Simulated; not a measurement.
AlNi

```cif
data_structure
_symmetry_space_group_name_H-M 'P 1'
_symmetry_Int_Tables_number 1
_cell_length_a 2.7029
_cell_length_b 2.7312
_cell_length_c 3.1602
_cell_angle_alpha 90.821
_cell_angle_beta 90.489
_cell_angle_gamma 91.711
_cell_volume 23.32
loop_
_atom_site_label
_atom_site_type_symbol
_atom_site_fract_x
_atom_site_fract_y
_atom_site_fract_z
_atom_site_occupancy
Al1 Al 0.99501 0.99674 0.99450 1
Ni1 Ni 0.50079 0.49466 0.50023 1
```

Space group P1; a cell that goes back to a database of computed crystals (as listed there, or changed since), not necessarily the ambient phase; the program warned that a starting moment wasn't kept; spin-polarised, but the moments vanished.

Computed with DFT PBEsol, plane waves, PAW.

Q: Predict the valence pseudo-density and electron localisation function between the atoms.

A: Al–Ni (2.43 Å): the density is about 0.33 e/Å³ at the midpoint; the ELF is about 0.40 at the midpoint.
Ni–Ni (2.73 Å): ρ at the midpoint is about 0.29 e/Å³; the ELF is about 0.35 at the midpoint.
Al–Al (2.73 Å): the density is about 0.24 e/Å³ at the midpoint; the ELF reaches about 0.55 near the midpoint.
Al–Ni (2.49 Å): ρ is about 0.31 e/Å³ halfway; the ELF is about 0.40 at the midpoint.

Q: Does the calculation give a band gap?

A: It is gapless in this calculation (a metal or semimetal).

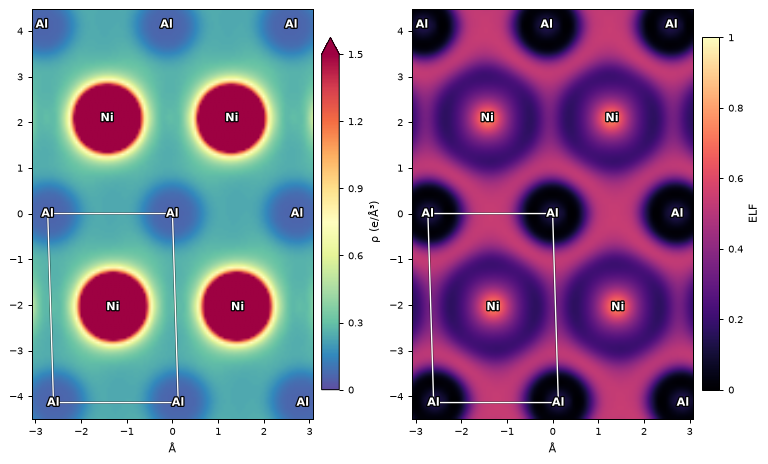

Computed valence pseudo-density and electron localisation function on the (101̄) plane of the conventional cell, in this order. 

The density is the valence pseudo-density of a PAW calculation; it isn't the true density close to the nuclei.

The run behind this (2 atoms in its input) took 11 s (wall time) on one thread of Arm Neoverse V2. The host was shared, so the time is rough. The program was a development build.
